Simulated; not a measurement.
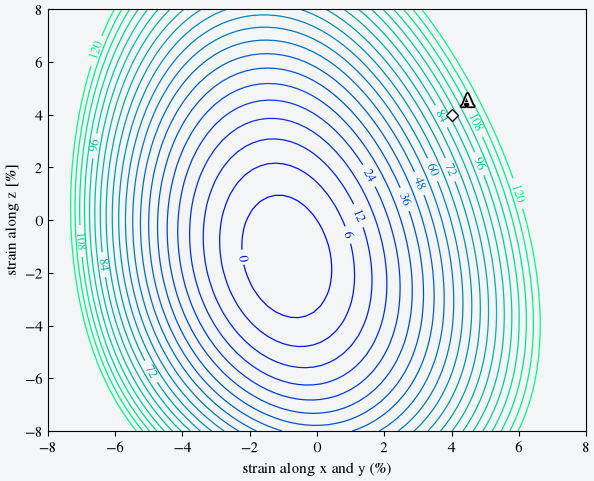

Be₃N₂ (P-3m1, No. 164; 5 atoms in the cell). 
- The cell is strained homogeneously, by one strain along x and y and another along z, with fractional coordinates fixed (x along [1 0 0], z along [0 0 1] of the conventional cell).
- The first coordinate is: strain along x and y; the second: strain along z.
- The scan uses a 5 × 5 grid.
- Points are written as (first, second).
- All energies are given in meV/atom relative to the lowest grid point.
- The reference cell is the one listed in the database, not relaxed at this level.
- Method: DFT PBE+D3(BJ), scalar-relativistic, plane waves, PAW. Settings: cutoff 420 eV, k-mesh 9×9×6 in the order of the run's cell vectors, gaussian smearing 0.05 eV, no spin polarisation.

In the figure: contour lines labelled in meV/atom (none above 120), the point A. Between grid points the surface is interpolated.

Question: Is A at rest? If not, where is it pushed?

Answer: A, at (4 %, 4 %), is not a stationary point. The computed force is 25 meV/atom for each 1 % towards smaller values of strain along x and y and 10 meV/atom for each 1 % towards smaller values of strain along z.
